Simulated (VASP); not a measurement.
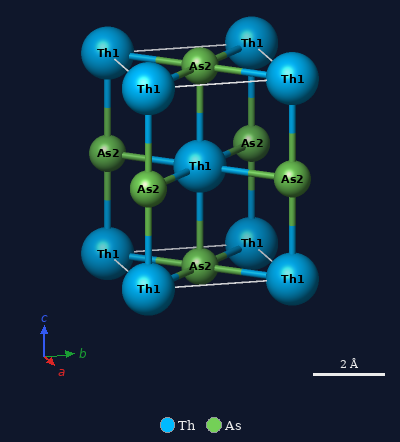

*The input geometry (ball-and-stick view of the cell 2 times as large as that of the calculation, set on its symmetry axes, seen slightly off an axis; atoms are numbered from 1 in the order of the input).*

**Run report: ThAs, efg calculation (part 1 of 2)**

- system: ThAs (I4/mmm, 2 atoms in the cell)
- method: Kohn-Sham DFT of a periodic cell, PBE, VASP PAW PBE potentials, recommended, no spin polarisation (VASP 6.6.1)

The structure derives from an entry of the Crystallography Open Database. It belongs to a series of runs on one base structure; here: z stretched by -1.5 % at fixed volume, crystal datasets.

### OSZICAR
```
N       E                     dE             d eps       ncg     rms          rms(c)
DAV:   1     0.126851684323E+03    0.12685E+03   -0.69192E+03  3264   0.959E+02
DAV:   2    -0.296942898675E+01   -0.12982E+03   -0.12308E+03  3728   0.206E+02
DAV:   3    -0.156723544062E+02   -0.12703E+02   -0.12304E+02  4616   0.708E+01
DAV:   4    -0.162500059957E+02   -0.57765E+00   -0.57645E+00  5336   0.142E+01
DAV:   5    -0.162556677822E+02   -0.56618E-02   -0.56610E-02  4504   0.116E+00    0.303E+01
RMM:   6    -0.149437082912E+02    0.13120E+01   -0.31084E+00  3747   0.839E+00    0.238E+01
RMM:   7    -0.151124103383E+02   -0.16870E+00   -0.58131E+00  4868   0.101E+01    0.112E+01
RMM:   8    -0.153246049609E+02   -0.21219E+00   -0.64701E+00  4277   0.121E+01    0.118E+01
RMM:   9    -0.148685217851E+02    0.45608E+00   -0.10991E+00  3703   0.665E+00    0.228E+00
RMM:  10    -0.149020554610E+02   -0.33534E-01   -0.50328E-01  4648   0.268E+00    0.995E-01
RMM:  11    -0.149111446955E+02   -0.90892E-02   -0.94592E-02  5413   0.147E+00    0.873E-01
RMM:  12    -0.149167870521E+02   -0.56424E-02   -0.26298E-02  5479   0.628E-01    0.936E-01
RMM:  13    -0.149202234686E+02   -0.34364E-02   -0.10259E-02  5558   0.366E-01    0.153E+00
RMM:  14    -0.149032267884E+02    0.16997E-01   -0.84979E-02  5894   0.129E+00    0.130E+00
RMM:  15    -0.149036590095E+02   -0.43222E-03   -0.64979E-03  5359   0.377E-01    0.161E+00
RMM:  16    -0.149039825031E+02   -0.32349E-03   -0.20029E-03  4992   0.189E-01    0.134E+00
RMM:  17    -0.149045439269E+02   -0.56142E-03   -0.15679E-03  4998   0.161E-01    0.135E+00
RMM:  18    -0.149067702597E+02   -0.22263E-02   -0.43204E-03  5389   0.289E-01    0.144E+00
RMM:  19    -0.149065577602E+02    0.21250E-03   -0.33271E-04  5251   0.995E-02    0.147E+00
RMM:  20    -0.149066044290E+02   -0.46669E-04   -0.93531E-05  5552   0.417E-02    0.153E+00
RMM:  21    -0.149067121402E+02   -0.10771E-03   -0.38176E-05  5637   0.265E-02    0.157E+00
RMM:  22    -0.149079289981E+02   -0.12169E-02   -0.66345E-04  6132   0.136E-01    0.205E+00
RMM:  23    -0.149068503261E+02    0.10787E-02   -0.33021E-04  5700   0.929E-02    0.189E+00
RMM:  24    -0.149039785757E+02    0.28718E-02   -0.88003E-03  6517   0.437E-01    0.135E+00
RMM:  25    -0.149038758756E+02    0.10270E-03   -0.43111E-03  6450   0.289E-01    0.105E+00
RMM:  26    -0.149038228530E+02    0.53023E-04   -0.35641E-04  5576   0.875E-02    0.103E+00
RMM:  27    -0.149047275393E+02   -0.90469E-03   -0.58872E-03  6459   0.416E-01    0.115E+00
RMM:  28    -0.149050943673E+02   -0.36683E-03   -0.62336E-04  5991   0.134E-01    0.810E-01
RMM:  29    -0.149039959225E+02    0.10984E-02   -0.15705E-03  6184   0.180E-01    0.429E-01
RMM:  30    -0.149036372737E+02    0.35865E-03   -0.19906E-03  6235   0.212E-01    0.413E-02
RMM:  31    -0.149036543937E+02   -0.17120E-04   -0.23375E-04  5691   0.699E-02    0.114E-01
RMM:  32    -0.149036653133E+02   -0.10920E-04   -0.43637E-05  5501   0.295E-02    0.745E-02
RMM:  33    -0.149036490774E+02    0.16236E-04   -0.32907E-05  4860   0.298E-02    0.154E-02
RMM:  34    -0.149036483311E+02    0.74626E-06   -0.14805E-05  5229   0.177E-02    0.777E-03
RMM:  35    -0.149036482596E+02    0.71565E-07   -0.36222E-06  5533   0.947E-03    0.171E-02
RMM:  36    -0.149036483392E+02   -0.79620E-07   -0.90282E-07  5447   0.407E-03    0.116E-02
RMM:  37    -0.149036483243E+02    0.14897E-07   -0.41233E-07  5518   0.268E-03    0.262E-03
RMM:  38    -0.149036483378E+02   -0.13483E-07   -0.49878E-08  4224   0.119E-03    0.143E-03
RMM:  39    -0.149036483812E+02   -0.43450E-07   -0.59698E-08  4358   0.135E-03    0.920E-04
RMM:  40    -0.149036483985E+02   -0.17322E-07   -0.17855E-08  3704   0.100E-03    0.471E-04
RMM:  41    -0.149036484133E+02   -0.14736E-07   -0.45479E-08  4282   0.120E-03    0.840E-05
RMM:  42    -0.149036484178E+02   -0.45263E-08   -0.14124E-08  3233   0.807E-04
   1 F= -.14903648E+02 E0= -.14889787E+02  d E =-.277235E-01
```

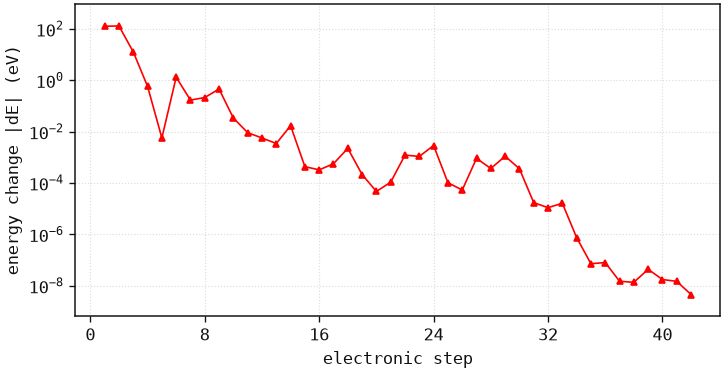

*Convergence of the self-consistent field: energy change |dE| against the electronic step.*

It takes 42 electronic steps. The density is held fixed in the first few steps, and dE rises again when its update begins.

### Parts of OUTCAR
```
EDIFF = 1E-8
   ENCUT = 520
   GGA = PE
   ISIF = 2
   ISMEAR = -1
   LASPH = T
   LREAL = F
   NELM = 80
   PREC = Accurate

 ion  position               nearest neighbor table
   1  0.000  0.000  0.000-   2 2.94   2 2.94   2 3.01   2 3.01   2 3.01   2 3.01
   2  0.500  0.500  0.500-   1 2.94   1 2.94   1 3.01   1 3.01   1 3.01   1 3.01

  LATTYP: Found a body centered tetragonal cell.
 ALAT       =     4.2548738252
 C/A-ratio  =     1.3825133815

  Lattice vectors:

 A1 = (   0.0000000000,  -3.0086501349,  -2.9412100000)
 A2 = (   0.0000000000,   3.0086501349,  -2.9412100000)
 A3 = (   3.0086501349,   0.0000000000,   2.9412100000)

Analysis of symmetry for initial positions (statically):
=====================================================================
 Subroutine PRICEL returns:
 Original cell was already a primitive cell.

 Routine SETGRP: Setting up the symmetry group for a
 body centered tetragonal supercell.

 Subroutine GETGRP returns: Found 16 space group operations
 (whereof 16 operations were pure point group operations)
 out of a pool of 16 trial point group operations.

The static configuration has the point symmetry D_4h.

Analysis of symmetry for dynamics (positions and initial velocities):
=====================================================================
 Subroutine PRICEL returns:
 Original cell was already a primitive cell.

 Routine SETGRP: Setting up the symmetry group for a
 body centered tetragonal supercell.

 Subroutine GETGRP returns: Found 16 space group operations
 (whereof 16 operations were pure point group operations)
 out of a pool of 16 trial point group operations.

The dynamic configuration has the point symmetry D_4h.

 Subroutine INISYM returns: Found 16 space group operations
 (whereof 16 operations are pure point group operations),
 and found     1 'primitive' translations

----------------------------------------------------------------------------------------

                                     Primitive cell

  volume of cell :      53.2475

  direct lattice vectors                    reciprocal lattice vectors
     0.000000000  3.008650135  2.941210000    -0.166187485  0.166187485  0.169998062
     3.008650135  0.000000000  2.941210000     0.166187485 -0.166187485  0.169998062
     3.008650135  3.008650135  0.000000000     0.166187485  0.166187485 -0.169998062

  length of vectors
     4.207456702  4.207456702  4.254873825     0.290061893  0.290061893  0.290061893

  position of ions in fractional coordinates (direct lattice)
     0.000000000  0.000000000  0.000000000
     0.500000000  0.500000000  0.500000000

  ion indices of the primitive-cell ions
   primitive index   ion index
                 1           1
                 2           2

----------------------------------------------------------------------------------------

 KPOINTS: k-points

Automatic generation of k-mesh.
 Grid dimensions read from file:
 generate k-points for:   10   10   10

 Generating k-lattice:

  Cartesian coordinates                     Fractional coordinates (reciprocal lattice)
    -0.016618749  0.016618749  0.016999806     0.100000000 -0.000000000  0.000000000
     0.016618749 -0.016618749  0.016999806    -0.000000000  0.100000000  0.000000000
     0.016618749  0.016618749 -0.016999806     0.000000000  0.000000000  0.100000000

  Length of vectors
     0.029006189  0.029006189  0.029006189

  Shift w.r.t. Gamma in fractional coordinates (k-lattice)
     0.000000000  0.000000000  0.000000000

 Subroutine IBZKPT returns following result:
 ===========================================

 Found    102 irreducible k-points:

 Following reciprocal coordinates:
            Coordinates               Weight
  0.000000  0.000000  0.000000      1.000000
  0.100000 -0.000000  0.000000      8.000000
  0.200000 -0.000000  0.000000      8.000000
  0.300000  0.000000  0.000000      8.000000
  0.400000 -0.000000  0.000000      8.000000
  0.500000 -0.000000  0.000000      4.000000
  0.100000  0.100000  0.000000      2.000000
  0.200000  0.100000  0.000000      8.000000
  0.300000  0.100000  0.000000      8.000000
  0.400000  0.100000  0.000000      8.000000
  0.500000  0.100000  0.000000      8.000000
 -0.400000  0.100000  0.000000      8.000000
 -0.300000  0.100000  0.000000      8.000000
 -0.200000  0.100000  0.000000      8.000000
 -0.100000  0.100000  0.000000      4.000000
  0.200000  0.200000  0.000000      2.000000
  0.300000  0.200000  0.000000      8.000000
  0.400000  0.200000  0.000000      8.000000
  0.500000  0.200000  0.000000      8.000000
 -0.400000  0.200000  0.000000      8.000000
 -0.300000  0.200000  0.000000      8.000000
 -0.200000  0.200000  0.000000      4.000000
  0.300000  0.300000  0.000000      2.000000
  0.400000  0.300000  0.000000      8.000000
 [... further k-points ...]
```

Time and hardware: the VASP run behind this (2 atoms in its input) took 3 min (wall time) on one MPI rank of Intel Xeon Platinum 8559C (Emerald Rapids). The command was `mpirun -np 1 vasp_std > vasp.out`. The host was shared with other jobs.
